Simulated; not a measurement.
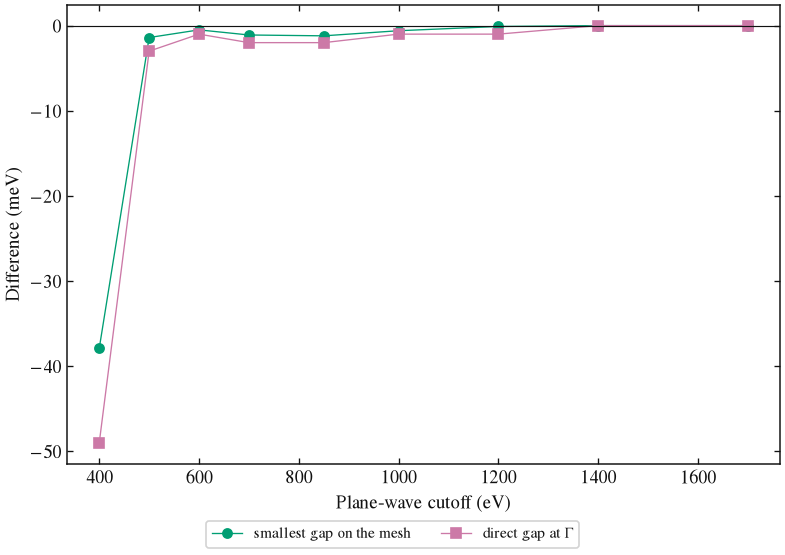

Gaps of zincblende YN, space group F-43m, 2 atoms in the primitive cell (cubic a = 5.296 Å) as the plane-wave cutoff is raised, all else fixed. The plot shows differences from the last run. The cell is at 9 GPa in PBEsol+U. Method: PBEsol, Y d U = 8 eV, JTH PAW, no spin polarisation, no spin-orbit coupling, 7×7×7 k mesh, Gaussian smearing of 0.05 eV.

### Which plane-wave cutoff is enough for 10 meV?

The smallest gap on the mesh starts −38 meV from the last run and stays within 10 meV of it from 500 eV on. The direct gap at Γ starts −49 meV from the last run and stays within 10 meV of it from 500 eV on.

```csv
plane-wave cutoff,smallest gap on the mesh (eV),direct gap at Γ (eV)
400 eV,1.143,1.997
500 eV,1.179,2.043
600 eV,1.180,2.045
700 eV,1.180,2.044
850 eV,1.180,2.044
1000 eV,1.180,2.045
1200 eV,1.181,2.045
1400 eV,1.181,2.046
1700 eV,1.181,2.046
```

The PAW data sets were made with another functional. The usual form of YN is rocksalt.

Run times: 9 timed runs behind this needed 1.1 to 6 s of wall time each (median 2.9 s), on 2 threads of Arm Neoverse V1. Launch command: `dft run input.yaml --threads 2 --pin off --max-ram 5632MiB --backend cpu --events-out ev --progress --plain --runs-dir out`. The hosts were shared, and the program was a development build.
